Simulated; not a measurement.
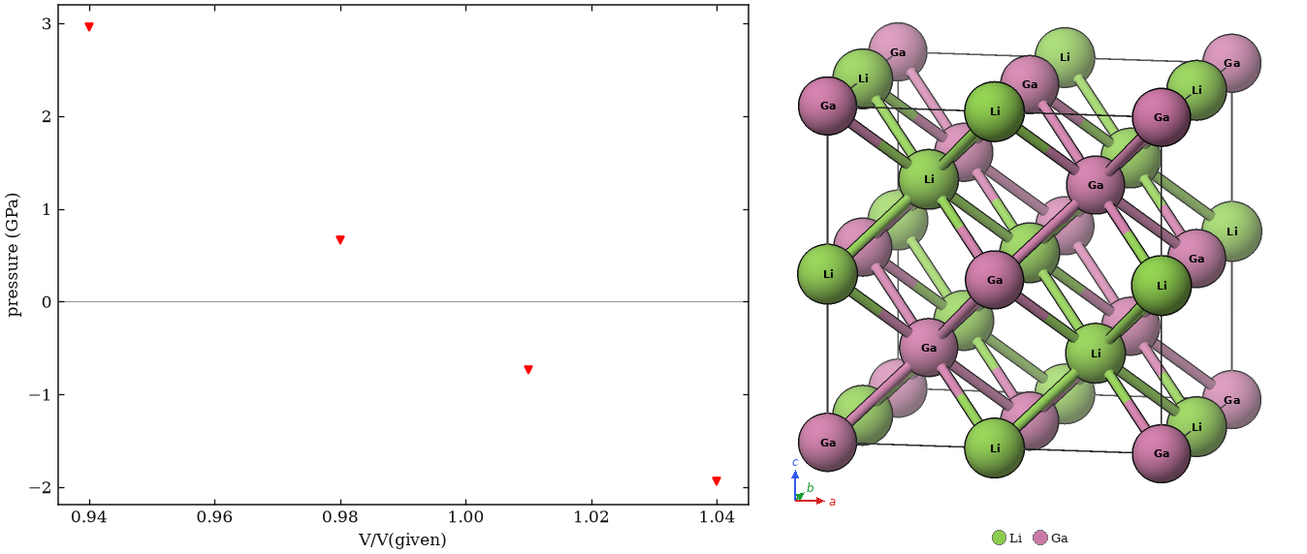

The plot gives the computed pressure against V/V(given) for LiGa, space group Fd-3m (No. 227). The conventional cell is drawn beside the plot.

Cell as given: a = 4.362 Å, b = 4.362 Å, c = 4.362 Å, α = 60.00°, β = 60.00°, γ = 60.00°; 4 atoms.

Method: periodic Kohn-Sham DFT of a crystal at fixed atoms, scaled to the stated factor times the given cell; pressure positive in compression. Level: PBEsol.

method frozen-core PAW; relativity scalar; k mesh 12×12×12; occupations Fermi–Dirac; smearing width 0.05 eV; wave cutoff 420 eV; PAW set soft_2.

V(given) is 14.67 Å³/atom.

The point at V/V(given) 1.00 is left out of the plot. What does the calculation give there?

```tsv
V/V(given)	pressure (GPa)
1.00	-0.298
```

Note: PAW files made with PBE.

Run times: 5 timed runs behind this (inputs of 4 atoms) needed 6.4 to 60 s of wall time each (median 8.2 s), on one thread of Intel Xeon Platinum 8259CL (Skylake/Cascade Lake). The hosts were shared, and the program was a development build.
